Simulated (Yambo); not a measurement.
# NaCl (Fm-3m) in Yambo: convergence with bands in self energy

Aim: find how far bands in self energy must go before the results for NaCl settle, at PBEsol. This setting moves, with any that are tied to it; all else stays.

All numbers are computed with Yambo 5.3.0; they aren't measurements. Logs are shortened: lines on timing, memory, paths and dates and some standing lists are left out, and cuts for length are marked.

**1. Starting point**

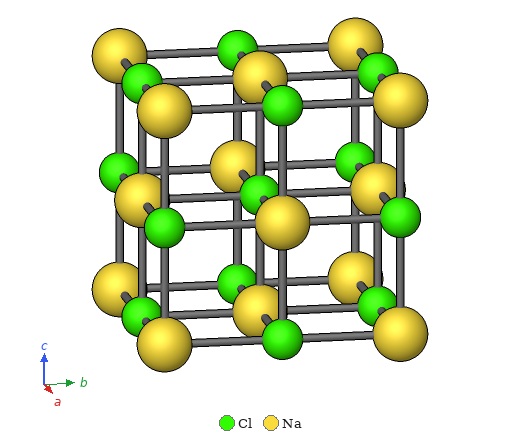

The structure, seen slightly off an axis (chlorine green, sodium yellow).

The cell is a database's computed one.

**2. With bands in self energy 28**

The input, g0w03.in:

```
gw0
dyson
el_el_corr
rim_cut
HF_and_locXC
ppa
em1d
RandQpts= 1000000
RandGvec= 50 RL
EXXRLvcs= 88 Ry
VXCRLvcs= 88 Ry
Chimod= "HARTREE"
% BndsRnXp
 1 | 158 |
%
NGsBlkXp= 6 Ry
% LongDrXp
 1 | 1 | 1 |
%
PPAPntXp= 27.21138 eV
% GbndRnge
 1 | 28 |
%
GTermKind= "none"
DysSolver= "n"
ExtendOut
% QPkrange
 1 | 1 | 8 | 10 |
%
```

The input, scf.in:

```
&CONTROL
  calculation = 'scf'
  prefix = 'pwscf'
  outdir = './tmp'
  pseudo_dir = './pseudo'
/
&SYSTEM
  ibrav = 0
  A = 3.9514021
  nat = 2
  ntyp = 2
  ecutwfc = 88
  nbnd = 14
  occupations = 'smearing'
  smearing = 'fd'
  degauss = 0.00367493
  force_symmorphic = .true.
/
&ELECTRONS
  conv_thr = 4d-10
  electron_maxstep = 120
  mixing_beta = 0.5
/
ATOMIC_SPECIES
Cl    35.4500 Cl.upf
Na    22.9898 Na.upf
CELL_PARAMETERS alat
   0.0000000000    0.7071067806    0.7071067806
   0.7071067806    0.0000000000    0.7071067806
   0.7071067806    0.7071067806    0.0000000000
ATOMIC_POSITIONS alat
Cl     0.7071067806    0.7071067806    0.7071067806
Na     0.0000000000    0.0000000000    0.0000000000
K_POINTS automatic
8 8 8 0 0 0
```

The input, nscf.in:

```
&CONTROL
  calculation = 'nscf'
  prefix = 'pwscf'
  outdir = './tmp'
  pseudo_dir = './pseudo'
/
&SYSTEM
  ibrav = 0
  A = 3.9514021
  nat = 2
  ntyp = 2
  ecutwfc = 88
  nbnd = 158
  occupations = 'fixed'
  force_symmorphic = .true.
/
&ELECTRONS
  conv_thr = 1d-08
  diago_full_acc = .true.
  diago_thr_init = 1d-06
/
ATOMIC_SPECIES
Cl    35.4500 Cl.upf
Na    22.9898 Na.upf
CELL_PARAMETERS alat
   0.0000000000    0.7071067806    0.7071067806
   0.7071067806    0.0000000000    0.7071067806
   0.7071067806    0.7071067806    0.0000000000
ATOMIC_POSITIONS alat
Cl     0.7071067806    0.7071067806    0.7071067806
Na     0.0000000000    0.0000000000    0.0000000000
K_POINTS automatic
6 6 6 0 0 0
```

Potentials or basis: PseudoDojo 0.4.1 SR PBEsol standard.

Command:

```bash
$ OMP_NUM_THREADS=1 pw.x -in scf.in > scf.out
$ OMP_NUM_THREADS=1 pw.x -in nscf.in > nscf.out
$ cd tmp/pwscf.save; p2y; mv SAVE ../..; cd ../..
$ OMP_NUM_THREADS=1 yambo
$ mkdir -p g0w03; ln -s $PWD/g0w00/ndb.pp* g0w03/
$ mkdir -p g0w03; ln -s $PWD/g0w00/ndb.RIM g0w03/
$ OMP_NUM_THREADS=1 yambo -F g0w03.in -J g0w03 -C g0w03_out
```

Results (log left out):

```yaml
Band_gap_on_the_k_mesh: 5.04 eV, direct
Quasiparticle_gap: 8.20 eV
Least_direct_quasiparticle_gap: 8.20 eV
Quasiparticle_gap_at_Γ: 8.20 eV
Band_gap_of_the_same_states_before_the_correction: 5.04 eV
```

**3. With bands in self energy 48**

The input, g0w04.in:

```
gw0
dyson
el_el_corr
rim_cut
HF_and_locXC
ppa
em1d
RandQpts= 1000000
RandGvec= 50 RL
EXXRLvcs= 88 Ry
VXCRLvcs= 88 Ry
Chimod= "HARTREE"
% BndsRnXp
 1 | 158 |
%
NGsBlkXp= 6 Ry
% LongDrXp
 1 | 1 | 1 |
%
PPAPntXp= 27.21138 eV
% GbndRnge
 1 | 48 |
%
GTermKind= "none"
DysSolver= "n"
ExtendOut
% QPkrange
 1 | 1 | 8 | 10 |
%
```

scf.in is that of step 2.

nscf.in is that of step 2.

Potentials or basis: PseudoDojo 0.4.1 SR PBEsol standard.

Command:

```bash
$ OMP_NUM_THREADS=1 pw.x -in scf.in > scf.out
$ OMP_NUM_THREADS=1 pw.x -in nscf.in > nscf.out
$ cd tmp/pwscf.save; p2y; mv SAVE ../..; cd ../..
$ OMP_NUM_THREADS=1 yambo
$ mkdir -p g0w04; ln -s $PWD/g0w00/ndb.pp* g0w04/
$ mkdir -p g0w04; ln -s $PWD/g0w00/ndb.RIM g0w04/
$ OMP_NUM_THREADS=1 yambo -F g0w04.in -J g0w04 -C g0w04_out
```

The run converged. Its results:

```yaml
Band_gap_on_the_k_mesh: 5.04 eV, direct
Quasiparticle_gap: 8.26 eV
Least_direct_quasiparticle_gap: 8.26 eV
Quasiparticle_gap_at_Γ: 8.26 eV
Band_gap_of_the_same_states_before_the_correction: 5.04 eV
```

**4. With bands in self energy 88**

The input, g0w05.in:

```
gw0
dyson
el_el_corr
rim_cut
HF_and_locXC
ppa
em1d
RandQpts= 1000000
RandGvec= 50 RL
EXXRLvcs= 88 Ry
VXCRLvcs= 88 Ry
Chimod= "HARTREE"
% BndsRnXp
 1 | 158 |
%
NGsBlkXp= 6 Ry
% LongDrXp
 1 | 1 | 1 |
%
PPAPntXp= 27.21138 eV
% GbndRnge
 1 | 88 |
%
GTermKind= "none"
DysSolver= "n"
ExtendOut
% QPkrange
 1 | 1 | 8 | 10 |
%
```

scf.in is that of step 3.

nscf.in is that of step 3.

Command:

```bash
$ OMP_NUM_THREADS=1 pw.x -in scf.in > scf.out
$ OMP_NUM_THREADS=1 pw.x -in nscf.in > nscf.out
$ cd tmp/pwscf.save; p2y; mv SAVE ../..; cd ../..
$ OMP_NUM_THREADS=1 yambo
$ mkdir -p g0w05; ln -s $PWD/g0w00/ndb.pp* g0w05/
$ mkdir -p g0w05; ln -s $PWD/g0w00/ndb.RIM g0w05/
$ OMP_NUM_THREADS=1 yambo -F g0w05.in -J g0w05 -C g0w05_out
```

It converged, with:

```
Band gap on the k mesh                            : 5.04 eV, direct
Quasiparticle gap                                 : 8.31 eV
Least direct quasiparticle gap                    : 8.31 eV
Quasiparticle gap at Γ                            : 8.31 eV
Band gap of the same states before the correction : 5.04 eV
```

**5. With bands in self energy 158**

The input, g0w01.in:

```
gw0
dyson
el_el_corr
rim_cut
HF_and_locXC
ppa
em1d
RandQpts= 1000000
RandGvec= 50 RL
EXXRLvcs= 88 Ry
VXCRLvcs= 88 Ry
Chimod= "HARTREE"
% BndsRnXp
 1 | 158 |
%
NGsBlkXp= 6 Ry
% LongDrXp
 1 | 1 | 1 |
%
PPAPntXp= 27.21138 eV
% GbndRnge
 1 | 158 |
%
GTermKind= "none"
DysSolver= "n"
ExtendOut
% QPkrange
 1 | 1 | 8 | 10 |
%
```

scf.in is that of step 4.

nscf.in is that of step 4.

Potentials or basis: PseudoDojo 0.4.1 SR PBEsol standard.

Command:

```bash
$ OMP_NUM_THREADS=1 pw.x -in scf.in > scf.out
$ OMP_NUM_THREADS=1 pw.x -in nscf.in > nscf.out
$ cd tmp/pwscf.save; p2y; mv SAVE ../..; cd ../..
$ OMP_NUM_THREADS=1 yambo
$ mkdir -p g0w01; ln -s $PWD/g0w00/ndb.pp* g0w01/
$ mkdir -p g0w01; ln -s $PWD/g0w00/ndb.RIM g0w01/
$ OMP_NUM_THREADS=1 yambo -F g0w01.in -J g0w01 -C g0w01_out
```

Yambo's report:

```text
[... sections 02.01 to 02.04 as in the set-up run ...]

  [02.05] Energies & Occupations
  ==============================

  [X] === General ===
  [X] Electronic Temperature                        :  0.000000  0.000000 [eV K]
  [X] Bosonic    Temperature                        :  0.000000  0.000000 [eV K]
  [X] Finite Temperature mode                       : no
  [X] El. density                                   :  0.36676E+24 [cm-3]
  [X] Fermi Level                                   :  1.215235 [eV]

  [X] === Gaps and Widths ===
  [X] Conduction Band Min                           :  5.039544 [eV]
  [X] Valence Band Max                              :  0.000000 [eV]
  [X] Filled Bands                                  :   8
  [X] Empty Bands                                   :    9  158
  [X] Direct Gap                                    :  5.039544 [eV]
  [X] Direct Gap localized at k                     :  1
  [X] Indirect Gap                                  :  5.039544 [eV]
  [X] Indirect Gap between kpts                     :  1  1
  [X] Last valence band width                       :  0.763987 [eV]
  [X] 1st conduction band width                     :  3.748886 [eV]

 [03] Transferred momenta grid and indexing
 ==========================================

 IBZ Q-points                                      :  16
 BZ  Q-points                                      :  216

 K/Q-points units:
 rlu = crystal or reduced units; cc = cartesian coordinates; iku = interal k-units

 Q [ 1]         [rlu]:  0.000000  0.000000  0.000000
 Q [ 2]         [rlu]: -0.15029E-16 -0.15029E-16  0.16667
 Q [ 3]         [rlu]: -0.16765E-16  0.10991E-16  0.33333
 Q [ 4]         [rlu]:  0.17916E-16  0.17916E-16 -0.50000
 Q [ 5]         [rlu]:  0.76285E-17  0.16667      0.16667
 Q [ 6]         [rlu]: -0.11517E-17  0.16667      0.33333
 Q [ 7]         [rlu]: -0.12333E-16  0.16667      0.50000
 Q [ 8]         [rlu]:  0.17916E-16  0.16667     -0.33333
 Q [ 9]         [rlu]:  0.30059E-16  0.16667     -0.16667
 Q [10]         [rlu]:  0.15257E-16  0.33333      0.33333
 Q [11]         [rlu]:  0.89929E-16  0.33333      0.50000
 Q [12]         [rlu]: -0.68630E-16  0.33333     -0.33333
 Q [13]         [rlu]:  0.12101E-16 -0.50000     -0.50000
 Q [14]         [rlu]:  0.166667  0.333333  0.500000
 Q [15]         [rlu]:  0.166667  0.333333 -0.333333
 Q [16]         [rlu]:  0.166667 -0.500000 -0.333333

 [04] Coloumb potential Random Integration (RIM)
 ===============================================

 Summary of Coulomb integrals for non-metallic bands |Q|[au] RIM/Bare

 Q [1] 0.100000E-4 0.995870 * Q [2] 0.171761 1.064252
 Q [5] 0.198332 1.063621 * Q [9] 0.280484 1.026387
 Q [6] 0.328897 1.018937 * Q [3] 0.343522 1.016307
 Q [10] 0.396665 1.013309 * Q [8] 0.432255 1.010912
 Q [14] 0.443485 1.010147 * Q [7] 0.485813 1.008295
 Q [11] 0.515283 1.007596 * Q [4] 0.515283 1.007596
 Q [12] 0.560969 1.006547 * Q [15] 0.586675 1.005996
 Q [13] 0.594997 1.005640 * Q [16] 0.627182 1.004971

 [05] Dipoles
 ============

  [05.01] Setup: observables and procedures
  =========================================
[... 52 lines left out ...]
      E_xc :  -19.43863 [Ry]

  Local XC kind (lXC) : Perdew, Burke & Ernzerhof SOL(X)+Perdew, Burke & Ernzerhof SOL(C)
  Non-Local XC kind (nlXC) : Hartree-Fock

  Corrections @ K [1] :  [eV]
 <8|nlXC|8> = -18.91054  0.14202E-17 <8|lXC|8> = -14.35357  0.10621E-15
 <9|nlXC|9> = -4.351242 -0.21029E-17 <9|lXC|9> = -8.832063 -0.47212E-16
 <10|nlXC|10> = -3.655100  0.19317E-18 <10|lXC|10> = -8.745365  0.34877E-21

 [08] Dyson equation: Newton solver
 ==================================

  [08.01] G0W0 (W PPA)
  ====================

  [  GW  ] Bands range     :    1  158
  [GW/PPA] G damping       :  0.100000 [eV]

  QP @ state[ 1 ] K range:  1  1
  QP @ state[ 1 ] b range:   8  10

   Current Q-pt index             :  1
   :: PP condition fails/total    :  0.270420
   :: Time ordering fails/rest    :  0.501990
   :: Mean rel dev of PP cond     :  0.270515
   Current Q-pt index             :  2
   :: PP condition fails/total    :  0.282035
   :: Time ordering fails/rest    :  0.494989
   :: Mean rel dev of PP cond     :  0.282139
   Current Q-pt index             :  3
   :: PP condition fails/total    :  0.274460
   :: Time ordering fails/rest    :  0.498869
   :: Mean rel dev of PP cond     :  0.274563
   Current Q-pt index             :   4
[... 37 lines left out ...]
   :: Time ordering fails/rest    :  0.498788
   :: Mean rel dev of PP cond     :  0.323309
   Current Q-pt index             :  14
   :: PP condition fails/total    :  0.284055
   :: Time ordering fails/rest    :  0.500265
   :: Mean rel dev of PP cond     :  0.284184
   Current Q-pt index             :  15
   :: PP condition fails/total    :  0.295417
   :: Time ordering fails/rest    :  0.502061
   :: Mean rel dev of PP cond     :  0.295540
   Current Q-pt index             :  16
   :: PP condition fails/total    :  0.297690
   :: Time ordering fails/rest    :  0.504045
   :: Mean rel dev of PP cond     :  0.297810

  [08.02] QP properties and I/O
  =============================

  Legend (energies in eV)
  - B  : Band       - Eo  : bare energy
  - E  : QP energy  - Z   : Renormalization factor
  - So : Sc(Eo)     - S   : Sc(E)
  - dSp: Sc derivative precision

  - lXC: Local XC (Perdew, Burke & Ernzerhof SOL(X)+Perdew, Burke & Ernzerhof SOL(C))
  -nlXC: non-Local XC (Hartree-Fock)

  QP [eV] @ K [1] (iku):  0.000000  0.000000  0.000000
   B=8 Eo=  0.00 E= -2.10 E-Eo= -2.10 Re(Z)=0.82 Im(Z)=-0.119948E-2 nlXC= -18.9105 lXC= -14.3536 So=  1.98456
   B=9 Eo=  5.04 E=  6.23 E-Eo=  1.19 Re(Z)=0.87 Im(Z)=-0.923602E-3 nlXC= -4.35124 lXC= -8.83206 So= -3.10240
   B=10 Eo= 10.94 E= 12.41 E-Eo=  1.47 Re(Z)=0.86 Im(Z)= 0.603502E-2 nlXC= -3.65510 lXC= -8.74536 So= -3.37493

  [WR./g0w01//ndb.QP]-------------------------------------------------------------
   Lattice constants                                :  5.280014  5.280014  5.280014
   Coulomb cutoff potential                         : none
   Electronic Temperature                           :  0.000000 [K]
   Bosonic    Temperature                           :  0.000000 [K]
   Green`s function   energies                      : Perdew, Burke & Ernzerhof SOL(X)+Perdew, Burke & Ernzerhof SOL(C)
   wavefunctions                                    : Perdew, Burke & Ernzerhof SOL(X)+Perdew, Burke & Ernzerhof SOL(C)
   PPA    diel. fun.  energies                      : Perdew, Burke & Ernzerhof SOL(X)+Perdew, Burke & Ernzerhof SOL(C)
   wavefunctions                                    : Perdew, Burke & Ernzerhof SOL(X)+Perdew, Burke & Ernzerhof SOL(C)
   QP tot states                                    :  3
   GW solver                                        : Newton
   GW approximation                                 : PPA
   PPA imaginary Energy                             :  27.21138 ev
   RIM G`s                                          :   51
   RIM random pts                                   :  1000000
   dS/dw steps                                      :  2
   dS/dw step                                       :  0.100000 ev
   X G`s                                            :   89 used
   X G`s                                            :   89 disk
   X bands                                          :    1  158
   X poles                                          :  100.0000 o/o
   X e/h E range                                    : -1.000000 -1.000000 ev
   X Hxc Kernel                                     : HARTREE
   X BZ energy Double Grid                          : no
   X Optical Averaged directions                    : none
   Sc/G bands                                       :    1  158
   Sc/G damping                                     :  0.100000 ev
   Sc bands terminator                              : no
   Sx RL components                                 :   4279

   QP @ state[ 1 ] K range                          :  1  1
   QP @ state[ 1 ] b range                          :   8  10
   GF energies kind                                 : Perdew, Burke & Ernzerhof SOL(X)+Perdew, Burke & Ernzerhof SOL(C)
   GF WF`s kind                                     : Perdew, Burke & Ernzerhof SOL(X)+Perdew, Burke & Ernzerhof SOL(C)
   Xs energies kind                                 : Perdew, Burke & Ernzerhof SOL(X)+Perdew, Burke & Ernzerhof SOL(C)
   Xs WF`s kind                                     : Perdew, Burke & Ernzerhof SOL(X)+Perdew, Burke & Ernzerhof SOL(C)
```

o-g0w01.qp:

```text
# GW solver                                       : Newton
# GW approximation                                : PPA
# PPA imaginary Energy                            :   27.2113800    [ev]
[... 30 lines left out ...]
        1                   9                 5.039544           6.234073           1.194529          -8.832063          -4.351242          -3.102396          -3.286292          -4.188827           0.866598          -0.923602E-3       -11.66377           56.43219
        1                  10                 10.93858           12.40993           1.471349          -8.745365          -3.655100          -3.374926          -3.618916          -4.512497           0.857715           0.006035          -0.659616           997.8719
#
```

Results:

```
Band gap on the k mesh                            : 5.04 eV, direct
Quasiparticle gap                                 : 8.33 eV
Least direct quasiparticle gap                    : 8.33 eV
Quasiparticle gap at Γ                            : 8.33 eV
Band gap of the same states before the correction : 5.04 eV
```

**6. The series at a glance**

```csv
bands in self energy,quasiparticle gap at the points computed (eV)
28,8.202
48,8.260
88,8.311
158,8.334
```

Against the tightest run, the quasiparticle gap at the points computed stays within 0.05 eV from 88 on. The tightest run that finished is the yardstick and may itself not be fully converged.

Caveats: this version prints the column dSc/dw multiplied by 27.2.

Timing: 4 timed runs behind this (inputs of 2 atoms) needed 17 to 58 s of wall time each, on one thread of Arm Neoverse V1. The hosts were shared, so the times are rough. The ground-state runs before Yambo's aren't counted.
